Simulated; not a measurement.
```cif
data_structure
_symmetry_space_group_name_H-M 'P 1'
_symmetry_Int_Tables_number 1
_cell_length_a 3.3149
_cell_length_b 3.3149
_cell_length_c 58.3146
_cell_angle_alpha 90.000
_cell_angle_beta 90.000
_cell_angle_gamma 120.000
_cell_volume 554.93
loop_
_atom_site_label
_atom_site_type_symbol
_atom_site_fract_x
_atom_site_fract_y
_atom_site_fract_z
_atom_site_occupancy
Se1 Se 0.33333 0.66667 0.35394 1
W1 W 0.66667 0.33333 0.38242 1
Se2 Se 0.33333 0.66667 0.41092 1
Se3 Se 0.66667 0.33333 0.47150 1
W2 W 0.33333 0.66667 0.50000 1
Se4 Se 0.66667 0.33333 0.52850 1
Se5 Se 0.33333 0.66667 0.58908 1
W3 W 0.66667 0.33333 0.61758 1
Se6 Se 0.33333 0.66667 0.64606 1
```

Theory: DFT r2SCAN, scalar-relativistic, plane waves, PAW.

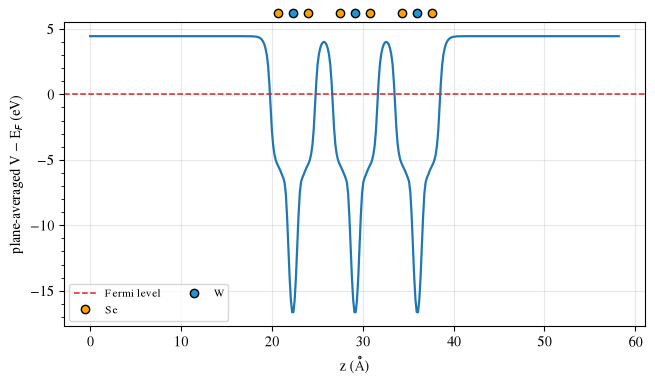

WSe$_{2}$ (slab). Plane average of the electrostatic potential (local pseudopotential plus Hartree) felt by an electron across the slab. Circles mark the heights of the atoms.

Core electrons are frozen (PAW), and the valence fields are smoothed inside the atomic spheres.

### How far above the Fermi level of the calculation is the vacuum level?

4.4 eV. The slab has a gap, so where the Fermi level lies in it, or at its edge, is a convention, and this isn't a work function in the metallic sense.

### How thick is the slab, and how wide the vacuum?

The outermost nuclei are 17.0 Å apart, in 9 atomic planes; the rest of the cell's height, 41.3 Å, is vacuum.

The r2SCAN cell relaxation behind this (9 atoms in its input) took 4.1 min of wall time on 4 threads of Intel Xeon 6975P-C (Granite Rapids), with a peak memory of 2.5 GiB. The command was `dft run input.yaml --threads 4 --pin off --max-ram 10240MiB --backend cpu --events-out ev --progress --plain --runs-dir out`. The host was shared with other jobs. The program was a development build.
